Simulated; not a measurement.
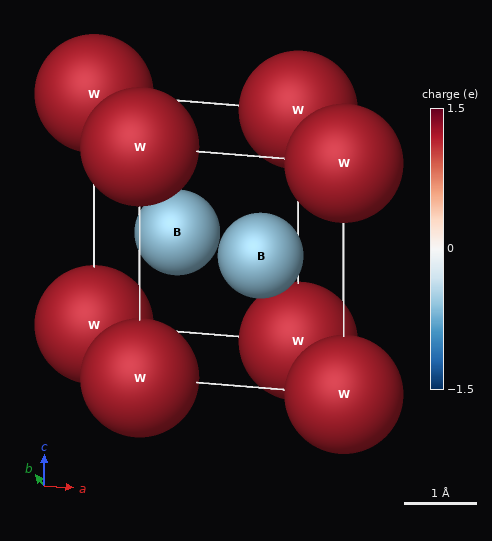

An orthographic spheres-only view of the structure, slightly off an axis. One simulation cell is framed, with atoms on its boundary repeated. The atoms of this B2W cell are coloured by their Bader charge.

Setup: DFT r2SCAN, scalar-relativistic, plane waves, PAW; a cutoff energy of 500 eV, k-grid 18×18×12, Gaussian smearing of 0.1 eV, no spin polarisation.

Interpret the colouring.

Most positive: W; most negative: B. Charges: about B -0.6 e; W +1.2 e.

It derives from a structure as deposited in the Crystallography Open Database. Earlier steps of the study, as a rule a relaxation of our own, may have changed the cell and positions, so they can lie some per cent off the listed ones. It went into a calculation with the program.

A run of the r2SCAN single point behind this (3 atoms in its input) needed 2.6 min of wall time on one thread of Intel Xeon at 2.5 GHz (Skylake/Cascade Lake), with a peak memory of 0.56 GiB. The host was shared, and the program was a development build.
